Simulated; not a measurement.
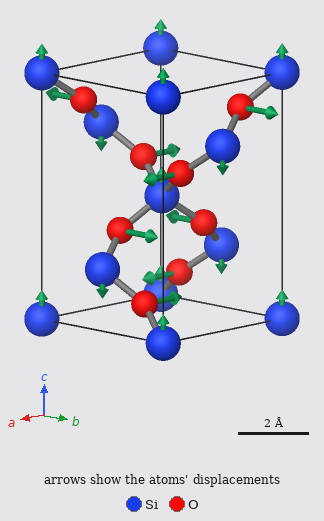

One vibrational mode of solid SiO₂ at the zone centre. Displacements are drawn as green arrows; their common scale and sign are arbitrary. The picture is a ball-and-stick view of the conventional cell (2 times the calculation's cell), seen from a free direction. Lengths and directions refer to the drawn axes.

The calculation used DFT LDA, scalar-relativistic, plane waves, PAW. Settings: plane-wave cutoff 420 eV; k-point mesh 8 × 8 × 8; occupations gaussian; smearing width 0.05 eV; no spin polarisation.

Frequencies are those without the non-analytic (LO–TO) term.

> Describe the mode and give its frequency.

This is the B₁ mode at 415 cm⁻¹, optical level 4 of 11, counted from below, Raman-active by symmetry. Atoms of one kind move against one another, with no net shift of any sublattice; it mainly bends the O–Si bonds; the kinetic energy is shared as O 89 %, Si 11 %.

A run of the LDA phonon calculation behind this took 3.2 min of wall time on 2 threads of Intel Xeon at 2.5 GHz (Skylake/Cascade Lake), with a peak memory of 0.71 GiB. The host was shared with other jobs. The program was a development build.
